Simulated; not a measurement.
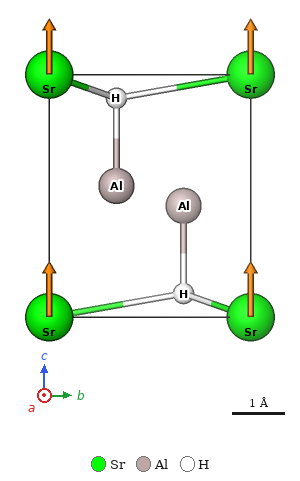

Crystalline SrAl₂H₂ (P-3m1): the whole Sr sublattice is shifted rigidly, along Cartesian [0 0 1], all else fixed. The picture shows the reference cell. The orange arrows give the direction of positive displacement. Style: ball-and-stick. Shown: the cell of the calculation, along the a axis.

Computed with DFT LDA, scalar-relativistic, plane waves, PAW. Set-up: plane-wave cutoff 420 eV; k-point mesh 12 × 12 × 10; occupations gaussian; smearing width 0.15 eV; no spin polarisation. Energies (free energies at the smearing named) are counted from the cell as listed in its source, which wasn't relaxed.

Input file:
```yaml
crystal:
  lattice:
    - [4.525297939, 0.0, 0.0]
    - [-2.2626489695, 3.9190229748, 0.0]
    - [0.0, 0.0, 4.7214]
  atoms:
    - { symbol: Sr, position: [0.0, 0.0, 0.0] }
    - { symbol: Al, position: [0.3333333333, 0.6666666667, 0.4589] }
    - { symbol: Al, position: [0.6666666667, 0.3333333333, 0.5411] }
    - { symbol: H, position: [0.3333333333, 0.6666666667, 0.0976] }
    - { symbol: H, position: [0.6666666667, 0.3333333333, 0.9024] }
basis:
  ecutwfc: 420
kpoints:
  mp_grid: { grid: [12, 12, 10] }
hamiltonian:
  xc: lda
scf:
  occupations: { method: gaussian, width: 0.15 }
output:
  forces: true
  stress: true
  eigenvalues: true
```

### Give the energy at each point (the displacement: −0.1000, −0.0750, −0.0500, −0.0250, 0.0000, 0.0250, 0.0500, 0.0750, 0.0875, 0.1000 Å).

```tsv
displacement (Å)	E − E(ref) (meV/cell)
−0.1000	10.3
−0.0750	5.8
−0.0500	2.6
−0.0250	0.6
0.0000	0.0
0.0250	0.6
0.0500	2.6
0.0750	5.8
0.0875	7.8
0.1000	10.3
```

Points that are alike by symmetry were computed once.

The lowest computed point lies at the displacement 0.00 Å (0.0 meV/cell). The curvature at zero is about 2 eV/Å² per cell. The well is symmetric. The distortion takes the space group from P-3m1 to P3m1.

Timing: 5 of the runs behind this (LDA single point; inputs of 5 atoms) took 8.8 to 16 s of wall time each (median 16 s), on one thread (processor not recorded). The program was a development build.
